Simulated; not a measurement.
**TlCl2: a trial structure relaxed**

Where does TlCl2 go from the start given, structure listed in a database for this formula (I4_1/a, No. 88)?

Computed with an electronic-structure code (DFT PBE, scalar-relativistic, plane waves, PAW, unless a step's input says otherwise).

### 1 The structure to begin with

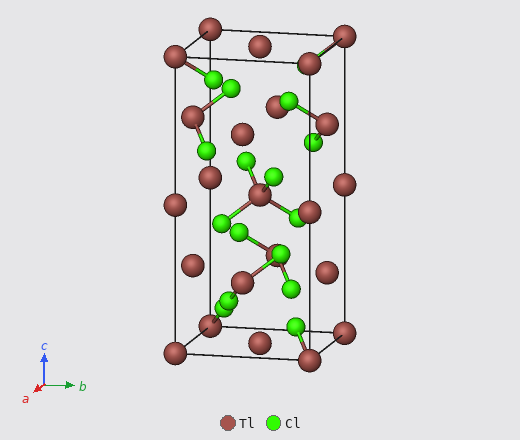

Start, viewed slightly off an axis; thallium brown, chlorine green. Atoms on the faces are drawn again on the opposite ones. The cell drawn here is the conventional one.

Coordinates:

```
Tl Cl
1.0
    -3.52174    3.52174    7.69246
     3.52174   -3.52174    7.69246
     3.52174    3.52174   -7.69246
Tl Cl
4 8
Cartesian
  3.5217 0.0000 3.8462
  0.0000 0.0000 7.6925
  0.0000 3.5217 3.8462
  0.0000 0.0000 0.0000
  1.7051 4.6876 2.5033
  2.3559 -1.8167 6.3495
  1.1658 5.3384 -1.3429
  1.8167 -1.1658 10.1958
  1.7051 1.1658 1.3429
  2.3559 1.7051 -2.5033
  1.1658 1.8167 5.1891
  1.8167 2.3559 9.0354
```

### 2 A first look at the start

Contents of input.yaml:

```yaml
crystal:
  lattice:
    - [-3.5217397719, 3.5217397719, 7.6924583583]
    - [3.5217397719, -3.5217397719, 7.6924583583]
    - [3.5217397719, 3.5217397719, -7.6924583583]
  atoms:
    - { symbol: Tl, position: [0.25, 0.75, 0.5] }
    - { symbol: Tl, position: [0.5, 0.5, 0.0] }
    - { symbol: Tl, position: [0.75, 0.25, 0.5] }
    - { symbol: Tl, position: [0.0, 0.0, 0.0] }
    - { symbol: Cl, position: [0.82822899, 0.40479275, 0.90759708] }
    - { symbol: Cl, position: [0.15479275, 0.74719567, 0.07656376] }
    - { symbol: Cl, position: [0.67063191, 0.07822899, 0.92343624] }
    - { symbol: Cl, position: [0.49719567, 0.92063191, 0.09240292] }
    - { symbol: Cl, position: [0.25280433, 0.32936809, 0.40759708] }
    - { symbol: Cl, position: [0.07936809, 0.17177101, 0.57656376] }
    - { symbol: Cl, position: [0.59520725, 0.50280433, 0.42343624] }
    - { symbol: Cl, position: [0.92177101, 0.84520725, 0.59240292] }
basis:
  ecutwfc: 420
kpoints:
  mp_grid: { grid: [4, 4, 4] }
hamiltonian:
  xc: pbe
scf:
  occupations: { method: gaussian, width: 0.1 }
  lower_state_search: "off"
output:
  forces: true
  stress: true
  eigenvalues: true
```

Started as:

```sh
dft run input.yaml --threads 1 --pin off --max-ram 2560MiB --backend cpu --events-out ev --progress --plain --runs-dir out
```

The log of the run (excerpt; [...] marks lines left out):

```text
[...]
SCF converged after 6 iterations
Free energy (F): -54422.391333 eV
[...]
E sigma→0 (E₀):  -54422.391333 eV
Fermi energy:    3.000908 eV
[...]
--- Forces (eV/Å), atoms counted from 1 ---
  atom   1  Tl     0.00000000     0.00000000    -0.00000000
  atom   2  Tl    -0.00000000     0.00000000     0.00000000
  atom   3  Tl     0.00000000     0.00000000    -0.00000000
  atom   4  Tl     0.00000000    -0.00000000     0.00000000
  atom   5  Cl     0.11450643     0.06886602    -0.07132041
  atom   6  Cl    -0.06886602     0.11450643    -0.07132041
  atom   7  Cl     0.06886602    -0.11450643    -0.07132041
  atom   8  Cl    -0.11450643    -0.06886602    -0.07132041
[...]
--- Stress (GPa, compression-positive) ---
        1.373837       0.000000      -0.000000
       -0.000000       1.373837       0.000000
       -0.000000       0.000000       1.351006
  P = ⅓ Tr σ = 1.3662 GPa (13.662 kbar)
--- Band table (eV; the first three rows and the last of 14) ---
[...]
```

Wall time 21 s (1 thread of Arm Neoverse V1, shared host); peak memory 0.72 GiB.

From the probe: pressure 1.4 GPa, largest force 0.15 eV/Å, gap on this mesh 2.21 eV. The gap decides the next run's mesh: 6×6×6 points and a smearing of 0.02 eV.

[end of part 1 of 4]
